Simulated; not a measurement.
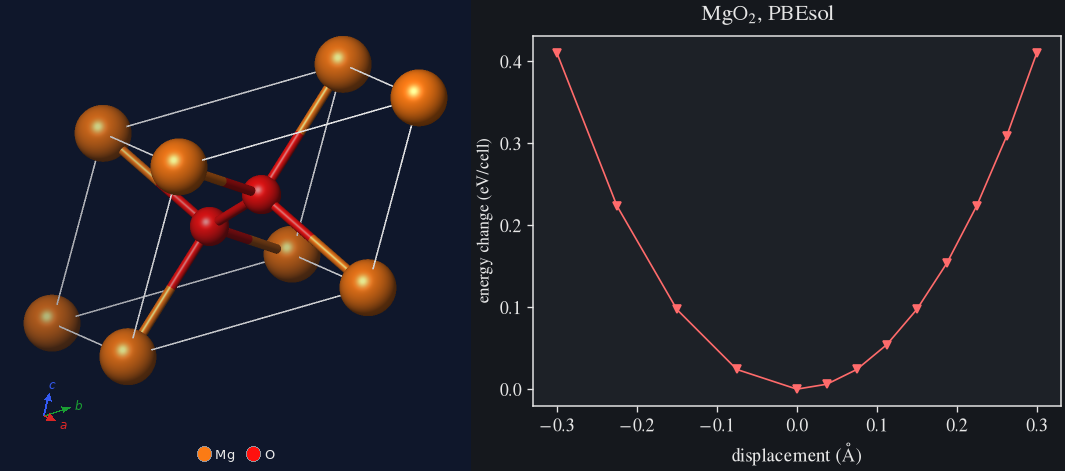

The figure shows the energy change against displacement for MgO₂, space group R-3m (No. 166). The cell is drawn beside the plot.

Structure:
```
CELL_PARAMETERS angstrom
1.58382 0.91442 3.45737
-1.58382 0.91442 3.45737
0.00000 -1.82884 3.45737
ATOMIC_POSITIONS crystal
Mg 0.00000 0.00000 0.00000
O 0.42914 0.42914 0.42914
O 0.57086 0.57086 0.57086
```

Method: all atoms of one element of a crystal moved along a line, all else fixed, by plane-wave density functional theory with PAW datasets, free energies less that of the undisturbed cell, pressure positive in compression; scalar-relativistic. Level: PBEsol, no spin polarisation.

| setting | value |
| --- | --- |
| wave cutoff | 420 eV |
| k mesh | 12×12×12 |
| occupations | Gaussian |
| smearing width | 0.05 eV |
| k shift | (0, 0, 0) (mesh steps) |
| start | relaxed |
| moved element | O |
| direction | (0.7071, 0.7071, 0) (Cartesian unit vector) |

The points at displacement −0.225, −0.075, 0.15 and 0.3 follow from computed ones by symmetry.

From this curve and the settings, what does the calculation give for the force along the direction (sum over moved atoms), pressure and gap on the k mesh at the same points?

The force along the direction (sum over moved atoms) falls from 2.92 eV/Å at displacement −0.3000 Å to −2.92 eV/Å at 0.3000 Å, and changes sign near 0.000 Å. The pressure goes from 6.881 GPa at displacement −0.3000 Å to 6.881 GPa at 0.3000 Å, not monotonically, with a low of −0.015 GPa at 0.0000 Å. The gap on the k mesh stays open and runs from 2.473 eV at displacement −0.3000 Å to 2.473 eV at 0.3000 Å, with its largest value, 2.479 eV, at −0.1500 Å.

| displacement (Å) | force along the direction (sum over moved atoms) (eV/Å) | pressure (GPa) | gap on the k mesh (eV) |
| --- | --- | --- | --- |
| −0.3000 | 2.92 | 6.881 | 2.473 |
| −0.2250 | 2.07 | 3.826 | 2.475 |
| −0.1500 | 1.32 | 1.680 | 2.479 |
| −0.0750 | 0.64 | 0.407 | 2.477 |
| 0.0000 | 0.00 | −0.015 | 2.476 |
| 0.0375 | −0.32 | 0.090 | 2.477 |
| 0.0750 | −0.64 | 0.407 | 2.477 |
| 0.1125 | −0.97 | 0.936 | 2.478 |
| 0.1500 | −1.32 | 1.680 | 2.479 |
| 0.1875 | −1.68 | 2.642 | 2.478 |
| 0.2250 | −2.07 | 3.826 | 2.475 |
| 0.2625 | −2.48 | 5.237 | 2.474 |
| 0.3000 | −2.92 | 6.881 | 2.473 |

Timing: 9 of the runs behind this (PBEsol single point; inputs of 3 atoms) needed 2.8 to 29 s of wall time each (median 22 s), on one thread of Intel Xeon Platinum 8488C (Sapphire Rapids). Launch command: `dft run input.yaml --threads 1 --pin off --max-ram 2560MiB --backend cpu --events-out ev --progress --plain --runs-dir out`. The hosts were shared, so the times are rough. The program was a development build.
